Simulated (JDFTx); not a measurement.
## Run report: SnSe, band-structure run

The run: band-structure run of SnSe (2 atoms in the cell). Method and program: Kohn-Sham DFT of a periodic cell, TASK, SG15-PBE-1.2, no spin polarisation (JDFTx 1.7.0 (patched build)).

The structure derives from an entry of the Crystallography Open Database.

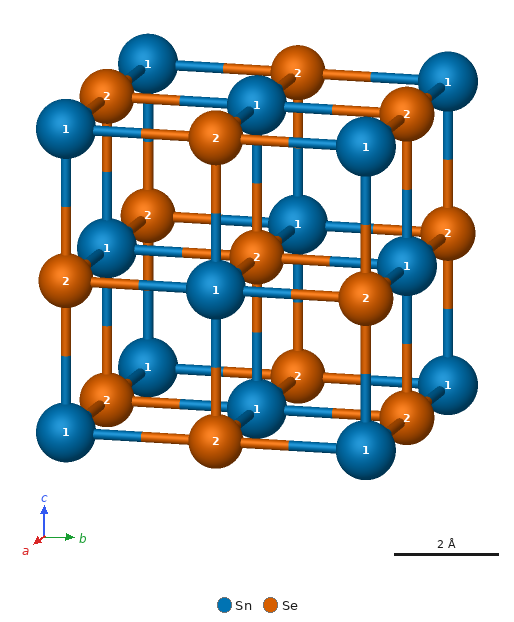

**Figure 1.** The structure as given in the input (ball-and-stick view of the cell 4 times as large as that of the calculation, set on its symmetry axes, seen slightly off an axis; atoms are numbered from 1 in the order of the input). An atom can appear more than once, as a periodic image. Near neighbours in the periodic cell (some may lie outside the picture): Sn has 6 Se at 3.01 Å; Se has 6 Sn at 3.01 Å.

The input:
```
include SnSe.lattice
coords-type Lattice
include SnSe.ionpos

ion-species pseudo/Sn.upf
ion-species pseudo/Se.upf
elec-cutoff 40 320
elec-ex-corr mgga-x-task lda-c-pw
elec-smearing Fermi 0.0018374661
elec-n-bands 16
electronic-minimize nIterations 30 energyDiffThreshold 1e-06
davidson-band-ratio 1.3
forces-output-coords Cartesian
include path.kpoints
symmetries none
fix-electron-density run.$VAR

dump-name bands.$VAR
dump End Ecomponents EigStats BandEigs Kpoints Forces
```

File SnSe.lattice:
```
lattice \
    0.0000000000     5.6880756351     5.6880756351 \
    5.6880756351     0.0000000000     5.6880756351 \
    5.6880756351     5.6880756351     0.0000000000
```

File SnSe.ionpos:
```
ion Sn     0.0000000000     0.0000000000     0.0000000000 1
ion Se     0.5000000000     0.5000000000     0.5000000000 1
```

File path.kpoints:
```
kpoint +0.0000000000 +0.0000000000 +0.0000000000 0.020000000000
kpoint +0.0714285714 +0.0000000000 +0.0714285714 0.020000000000
kpoint +0.1428571429 +0.0000000000 +0.1428571429 0.020000000000
kpoint +0.2142857143 +0.0000000000 +0.2142857143 0.020000000000
kpoint +0.2857142857 +0.0000000000 +0.2857142857 0.020000000000
kpoint +0.3571428571 +0.0000000000 +0.3571428571 0.020000000000
kpoint +0.4285714286 +0.0000000000 +0.4285714286 0.020000000000
kpoint +0.5000000000 +0.0000000000 +0.5000000000 0.020000000000
kpoint +0.5000000000 +0.0833333333 +0.5833333333 0.020000000000
kpoint +0.5000000000 +0.1666666667 +0.6666666667 0.020000000000
kpoint +0.5000000000 +0.2500000000 +0.7500000000 0.020000000000
kpoint +0.4375000000 +0.3125000000 +0.7500000000 0.020000000000
kpoint +0.3750000000 +0.3750000000 +0.7500000000 0.020000000000
kpoint +0.3281250000 +0.3281250000 +0.6562500000 0.020000000000
kpoint +0.2812500000 +0.2812500000 +0.5625000000 0.020000000000
kpoint +0.2343750000 +0.2343750000 +0.4687500000 0.020000000000
kpoint +0.1875000000 +0.1875000000 +0.3750000000 0.020000000000
kpoint +0.1406250000 +0.1406250000 +0.2812500000 0.020000000000
kpoint +0.0937500000 +0.0937500000 +0.1875000000 0.020000000000
kpoint +0.0468750000 +0.0468750000 +0.0937500000 0.020000000000
kpoint +0.0000000000 +0.0000000000 +0.0000000000 0.020000000000
kpoint +0.0833333333 +0.0833333333 +0.0833333333 0.020000000000
kpoint +0.1666666667 +0.1666666667 +0.1666666667 0.020000000000
kpoint +0.2500000000 +0.2500000000 +0.2500000000 0.020000000000
kpoint +0.3333333333 +0.3333333333 +0.3333333333 0.020000000000
kpoint +0.4166666667 +0.4166666667 +0.4166666667 0.020000000000
kpoint +0.5000000000 +0.5000000000 +0.5000000000 0.020000000000
kpoint +0.5250000000 +0.4500000000 +0.5250000000 0.020000000000
kpoint +0.5500000000 +0.4000000000 +0.5500000000 0.020000000000
kpoint +0.5750000000 +0.3500000000 +0.5750000000 0.020000000000
kpoint +0.6000000000 +0.3000000000 +0.6000000000 0.020000000000
kpoint +0.6250000000 +0.2500000000 +0.6250000000 0.020000000000
kpoint +0.5625000000 +0.2500000000 +0.6875000000 0.020000000000
kpoint +0.5000000000 +0.2500000000 +0.7500000000 0.020000000000
kpoint +0.5000000000 +0.2916666667 +0.7083333333 0.020000000000
kpoint +0.5000000000 +0.3333333333 +0.6666666667 0.020000000000
kpoint +0.5000000000 +0.3750000000 +0.6250000000 0.020000000000
kpoint +0.5000000000 +0.4166666667 +0.5833333333 0.020000000000
kpoint +0.5000000000 +0.4583333333 +0.5416666667 0.020000000000
kpoint +0.5000000000 +0.5000000000 +0.5000000000 0.020000000000
kpoint +0.4791666667 +0.4791666667 +0.5416666667 0.020000000000
kpoint +0.4583333333 +0.4583333333 +0.5833333333 0.020000000000
kpoint +0.4375000000 +0.4375000000 +0.6250000000 0.020000000000
kpoint +0.4166666667 +0.4166666667 +0.6666666667 0.020000000000
kpoint +0.3958333333 +0.3958333333 +0.7083333333 0.020000000000
kpoint +0.3750000000 +0.3750000000 +0.7500000000 0.020000000000
kpoint +0.6250000000 +0.2500000000 +0.6250000000 0.020000000000
kpoint +0.5833333333 +0.1666666667 +0.5833333333 0.020000000000
kpoint +0.5416666667 +0.0833333333 +0.5416666667 0.020000000000
kpoint +0.5000000000 +0.0000000000 +0.5000000000 0.020000000000
```

Hardware: 1 thread of Arm Neoverse V1, 24 GiB of memory available, shared host.

Launch command:
```bash
jdftx -c 1 -i bands.in -o bands.out
```

The program's output:
```
*************** JDFTx 1.7.0 (patched build) ***************

Input parsed successfully to the following command list (including defaults):
[... the input with its defaults ...]

---------- Initializing the Grid ----------
R =
[            0      5.68808      5.68808  ]
[      5.68808            0      5.68808  ]
[      5.68808      5.68808            0  ]
unit cell volume = 368.066
G =
[  -0.552312   0.552312   0.552312  ]
[   0.552312  -0.552312   0.552312  ]
[   0.552312   0.552312  -0.552312  ]
Minimum fftbox size, Smin = [  68  68  68  ]
Chosen fftbox size, S = [  70  70  70  ]

---------- Initializing tighter grid for wavefunction operations ----------
R =
[            0      5.68808      5.68808  ]
[      5.68808            0      5.68808  ]
[      5.68808      5.68808            0  ]
unit cell volume = 368.066
G =
[  -0.552312   0.552312   0.552312  ]
[   0.552312  -0.552312   0.552312  ]
[   0.552312   0.552312  -0.552312  ]
Minimum fftbox size, Smin = [  48  48  48  ]
Chosen fftbox size, S = [  48  48  48  ]

---------- Exchange Correlation functional ----------
Initialized LibXC exchange functional 'TASK exchange of Aschebrock and Kuemmel'
Initialized LibXC correlation functional 'Perdew & Wang'

---------- Setting up pseudopotentials ----------
Width of ionic core gaussian charges (only for fluid interactions / plotting) set to 0

Reading pseudopotential file 'pseudo/Sn.upf':
  'Sn' pseudopotential, 'PBE' functional
  Generated using ONCVPSP code by D. R. Hamann
  14 valence electrons, 0 orbitals, 6 projectors, 602 radial grid points, with lMax = 2
  Core radius for overlap checks: 2.76 bohrs.

Reading pseudopotential file 'pseudo/Se.upf':
  'Se' pseudopotential, 'PBE' functional
  Generated using ONCVPSP code by D. R. Hamann
  6 valence electrons, 0 orbitals, 6 projectors, 602 radial grid points, with lMax = 2
  Core radius for overlap checks: 2.56 bohrs.

Initialized 2 species with 2 total atoms.

Folded 50 k-points by 1x1x1 to 50 k-points.

---------- Setting up k-points, bands, fillings ----------
No reducable k-points.
Computing the number of bands and number of electrons
Calculating initial fillings.
nElectrons:  20.000000   nBands: 16   nStates: 50

----- Setting up reduced wavefunction bases (one per k-point) -----
average nbasis = 4447.240 , ideal nbasis = 4447.440

---------- Setting up ewald sum ----------
Optimum gaussian width for ewald sums = 2.583426 bohr.
Real space sum over 1331 unit cells with max indices [  5  5  5  ]
Reciprocal space sum over 2197 terms with max indices [  6  6  6  ]

---------- Allocating electronic variables ----------
Reading n from file 'run.n' ... done
Reading tau from file 'run.tau' ... done
Initializing wave functions:  (No orbitals for LCAO)  bandwidth-limited random numbers

----------- Band structure minimization -------------
Minimization will be done independently for each quantum number.

---- Minimization of quantum number:     0  [ +0.0000000 +0.0000000 +0.0000000 ]  0.040000000 ----
BandDavidson: Iter:   0  Eband: +0.356987876267863
BandDavidson: Iter:   1  Eband: +0.233244023594793  dEband: -1.237439e-01
BandDavidson: Iter:   2  Eband: +0.112033446245711  dEband: -1.212106e-01
BandDavidson: Iter:   3  Eband: +0.070092029384795  dEband: -4.194142e-02
[... 752 lines of inner loops ...]
BandDavidson: Iter:  13  Eband: +0.066869677369877  dEband: -1.334691e-06
BandDavidson: Iter:  14  Eband: +0.066869176213600  dEband: -5.011563e-07
BandDavidson: Converged (dEband<1.000000e-06)
	FillingsUpdate:  mu: +0.335790478  nElectrons: 20.000000
WARNING: these k-points are no uniform mesh, so that mu and the fillings of partly filled bands are only those of these points: take mu from the calculation that made the density or potential.

Dumping 'bands.eigStats' ...
	eMin: -0.479583 at state 7 ( [ +0.500000 +0.000000 +0.500000 ] spin 0 )
	HOMO: +0.329113 at state 26 ( [ +0.500000 +0.500000 +0.500000 ] spin 0 )
	mu  : +0.335790
	LUMO: +0.342474 at state 39 ( [ +0.500000 +0.500000 +0.500000 ] spin 0 )
	eMax: +0.830829 at state 7 ( [ +0.500000 +0.000000 +0.500000 ] spin 0 )
	HOMO-LUMO gap: +0.013361
	Optical gap  : +0.013361 at state 26 ( [ +0.500000 +0.500000 +0.500000 ] spin 0 )
Done!
```

Summary:

| quantity | value |
| --- | --- |
| outcome | converged |
| space group (tolerance 0.01 Å) | Fm-3m (225) |
| electrons treated | 20 |
| gap on the band path | 0.36 eV |
| wall time | 3.5 min |
| peak memory | 0.14 GiB |

Notes:

Points of doubt noted for this run: coarse mesh; metagga forces on grid.
